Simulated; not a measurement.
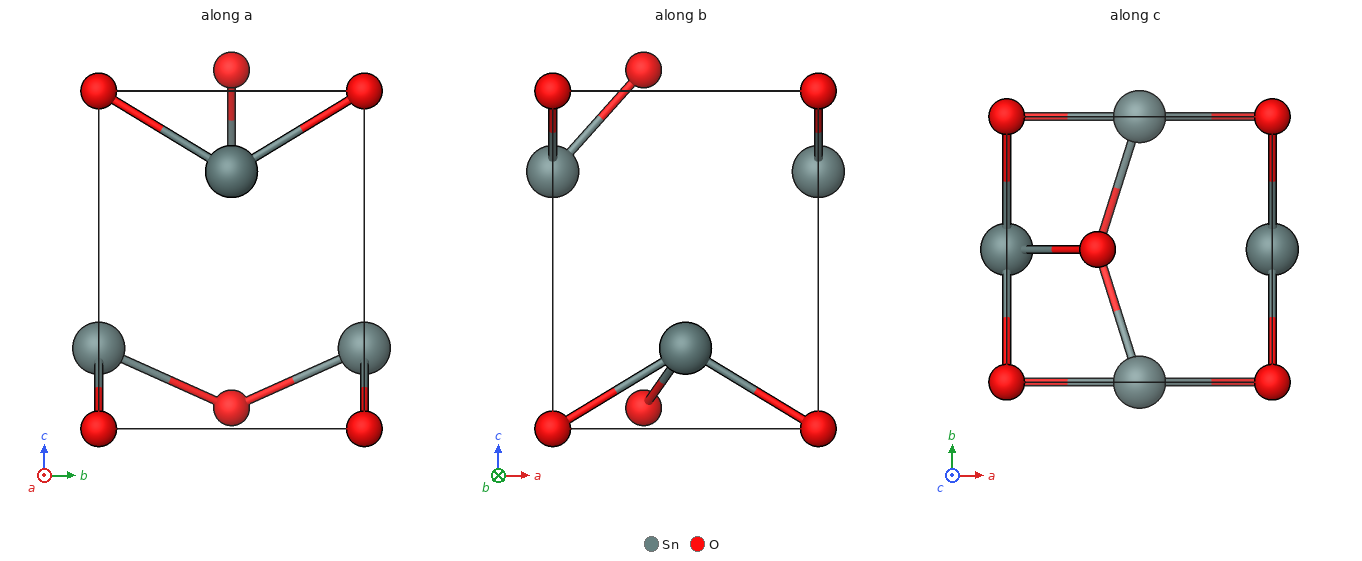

The figure gives a ball-and-stick picture of the atoms, viewed along the a axis, along the b axis and along the c axis. The wireframe shows the conventional unit cell.

Unit-cell dimensions: a = 3.80 Å, b = 3.80 Å, c = 4.84 Å, α = 90.00°, β = 90.00°, γ = 90.00°.

Sticks join O–Sn up to 2.63 Å (cut-off distances).

The composition is SnO.

Question: What is the Hermann-Mauguin symbol of the space group?

Answer: Pm (No. 6), with Sn on 1a, Sn on 1b, O on 1b and O on 1a.

Question: How far does the bonding extend?

Answer: The contacts within bonding distance build SnO layers parallel to (001).

The model was built from a structure as deposited in the Crystallography Open Database. The cell was then strained or its atoms displaced on purpose. It went into a calculation with the program.

At this level of theory the run's own cell isn't at rest (compressed, at 6 GPa and forces up to 3.9 eV/Å), so its distances can differ from those at equilibrium, the more so the softer the solid.

The PBEsol single point behind this (4 atoms in its input) needed 2.1 min of wall time on one thread of Intel Xeon at 2.5 GHz (Skylake/Cascade Lake), with a peak memory of 0.88 GiB. The host was shared, so the time is rough. The program was a development build.
